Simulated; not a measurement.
System: In₂O₃, space group R-3c (No. 167).

Structure:
```
CELL_PARAMETERS angstrom
-5.46179 0.00000 0.00000
-2.73089 -4.73004 0.00000
-2.73089 -1.57668 9.58143
ATOMIC_POSITIONS crystal
In 0.32116 0.32116 0.53652
In 0.82116 0.82116 0.03652
In 0.42884 0.42884 0.21348
In 0.92884 0.92884 0.71348
In 0.17884 0.17884 0.96348
In 0.67884 0.67884 0.46348
In 0.07116 0.07116 0.28652
In 0.57116 0.57116 0.78652
O 0.57947 0.87500 0.87500
O 0.07947 0.37500 0.37500
O 0.17053 0.57947 0.87500
O 0.67053 0.07947 0.37500
O 0.87500 0.17053 0.87500
O 0.37500 0.67053 0.37500
O 0.92053 0.62500 0.62500
O 0.42053 0.12500 0.12500
O 0.32947 0.92053 0.62500
O 0.82947 0.42053 0.12500
O 0.62500 0.32947 0.62500
O 0.12500 0.82947 0.12500
```

Method: rigid slide of a crystal across a plane by tilting cell vector c, one fault a cell, unrelaxed, by plane-wave density functional theory with PAW datasets, free energies less that of the undisturbed cell; scalar-relativistic. Level: LDA, no spin polarisation.

- wave cutoff: 420 eV
- k mesh: 6×6×3
- occupations: Gaussian
- smearing width: 0.05 eV
- k shift: (0, 0, 0) (mesh steps)
- start: relaxed
- height of the cut: 0 (fraction of cell vector c)
- slip vector: (1, 0) (multiples of cell vectors a and b)

What does the calculation give for the fault energy and shear traction against slip? The slip takes the values 0.0, 0.1, 0.2, 0.3, 0.4, 0.5, 0.6, 0.7, 0.8, 0.9.

The highest fault energy among the points, a lower bound to the barrier to rigid slip along this vector, is 11900 mJ/m² at slip 0.6; no local minimum, hence no metastable fault, shows among the points. The shear traction goes from 0 GPa at slip 0.0 to −48 GPa at 0.9, not monotonically, with a high of 76 GPa at 0.4 and a low of −103 GPa at 0.8. The spacing at cut is 0.699 Å.

| slip (fraction of the slip vector) | fault energy (mJ/m²) | shear traction (GPa) |
| --- | --- | --- |
| 0.0 | 0.0 | 0 |
| 0.1 | 697.3 | 22 |
| 0.2 | 2280.7 | 36 |
| 0.3 | 4956.0 | 64 |
| 0.4 | 9033.8 | 76 |
| 0.5 | 11853.4 | 21 |
| 0.6 | 11856.0 | −11 |
| 0.7 | 10395.6 | −57 |
| 0.8 | 5517.0 | −103 |
| 0.9 | 1170.2 | −48 |

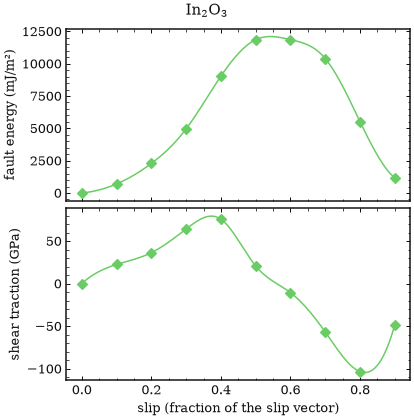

Caveats: atoms far too close at some points of the scan; gap closes along the scan on a mesh chosen for the insulator; odd k mesh can miss points on the zone edge.

Time and hardware: 10 of the runs behind this (LDA single point; inputs of 20 atoms) took 40 s to 2 min of wall time each (median 96 s), on 2 threads of Intel Xeon at 2.5 GHz (Skylake/Cascade Lake). Launch command: `dft run input.yaml --threads 2 --pin off --max-ram 5120MiB --backend cpu --events-out ev --progress --plain --runs-dir out`. The hosts were shared, and the program was a development build.
